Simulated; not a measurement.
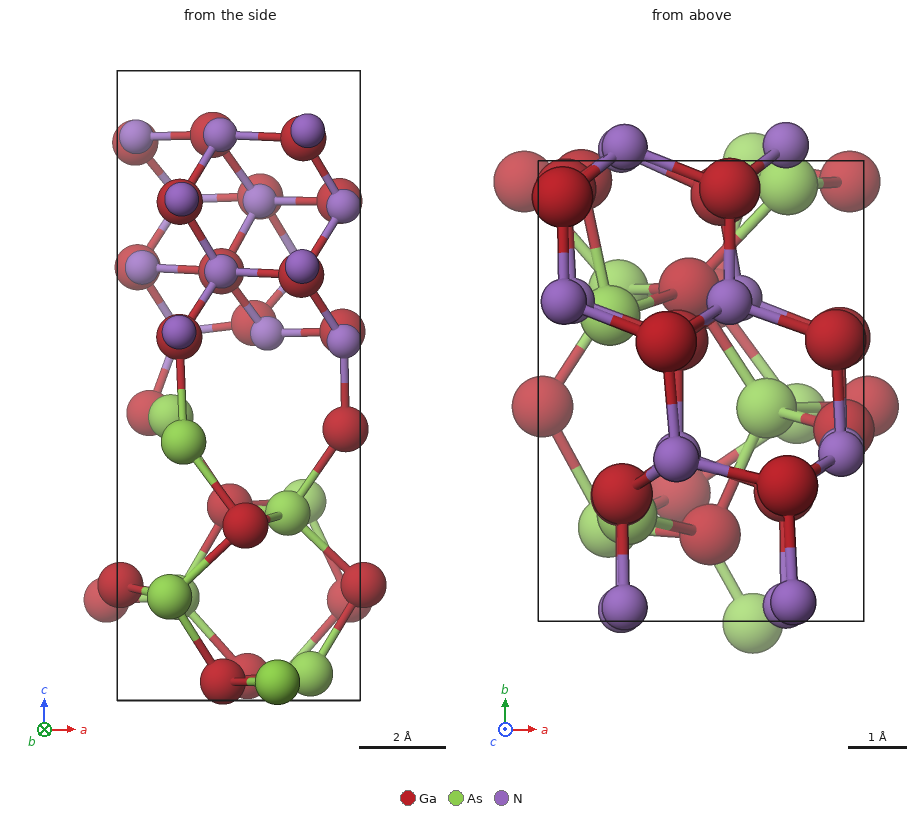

A ball-and-stick picture of a periodic stack of two materials, seen from the side and from above; the box is the simulation cell in a reduced setting, and 1×1 cells are drawn in the plane (a layer on the cell's face shows at both ends).

Identify both sides of the interface and their planes.

GaAs (1 1 0) (F-43m, 16 atoms) and GaN (1 1 0) (F-43m, 24 atoms).

Give the in-plane cell and the period of the stack.

The in-plane vectors are 5.66 and 8.00 Å long, those of GaAs, to which GaN is strained; the stack repeats after 14.7 Å.

The atoms and the stacking vector were relaxed with DFT PBEsol, scalar-relativistic, plane waves, PAW, the in-plane cell held. The two parents, named as they started, are listed structures, not always the stable forms, and thin layers can change their stacking on relaxation.

Timing: the PBEsol cell relaxation behind this (40 atoms in its input) took 76 min (wall time) on 8 threads of Intel Xeon at 2.5 GHz (Skylake/Cascade Lake), with a peak memory of 8.6 GiB. The host was shared with other jobs. The program was a development build.
